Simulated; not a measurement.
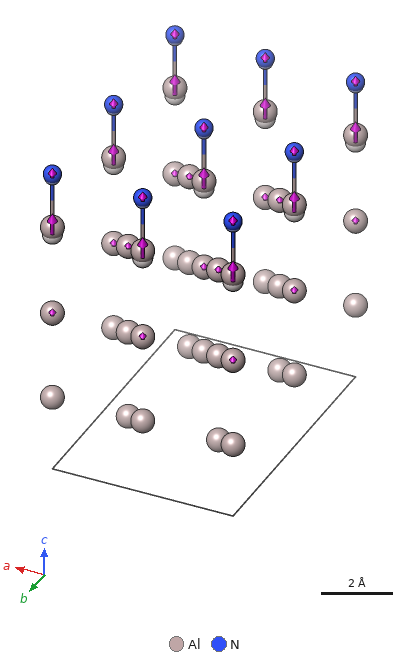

This is a constrained relaxation of a slab of composition Al6N (cut from the Fm-3m phase). The starting structure is drawn faded, the final one solid; purple arrows show the displacements, 3 times their true length.

Style: ball-and-stick. Shown: the 2 × 2 repeat of the cell, outlined in the plane, without the vacuum, from a free direction.

Case: N put at a top Al site. The slab is the (1 1 0) face of Al with N on it. 3 atoms are held fixed.

The calculation used DFT PBEsol, scalar-relativistic, plane waves, PAW. (plane-wave cutoff 420 eV; k-point mesh 10 × 7 × 1; occupations gaussian; smearing width 0.1 eV; no spin polarisation; dipole correction; atoms relaxed in a fixed cell; force threshold 0.03 eV/Å; at most 70 steps)

Q: Atoms of which element are displaced furthest, and by how much?

A: Aluminium: up to 0.24 Å, against 0.11 Å for nitrogen.

Q: What did the optimiser do to the structure, and how much energy did it gain?

A: Over 3 accepted moves (4 points after the start) the energy falls by 0.172 eV per cell of the calculation. Largest force component left free by the constraints: 2.2 eV/Å at the start, 0.014 eV/Å at the end. 1 step only repeated the SCF at the same geometry. An Al atom moves most: 0.24 Å along the normal (+c). By element the largest moves are Al 0.24 Å, N 0.11 Å. The cell stays as it was. Among the contacts that change: Al–N 1.920 → 1.792 Å.

Limits of the set-up: the cell has an odd number of electrons but was run without spin polarisation; the periodic images lie only 2.8 Å apart, so the values are limited by the cell's size.

Timing: the PBEsol relaxation behind this (7 atoms in its input) took 38 s on one thread of Intel Xeon 6975P-C (Granite Rapids), with a peak memory of 0.54 GiB. The command was `dft run input.yaml --threads 1 --pin off --max-ram 2560MiB --backend cpu --events-out ev --progress --plain --runs-dir out`. The host was shared, and the program was a development build.
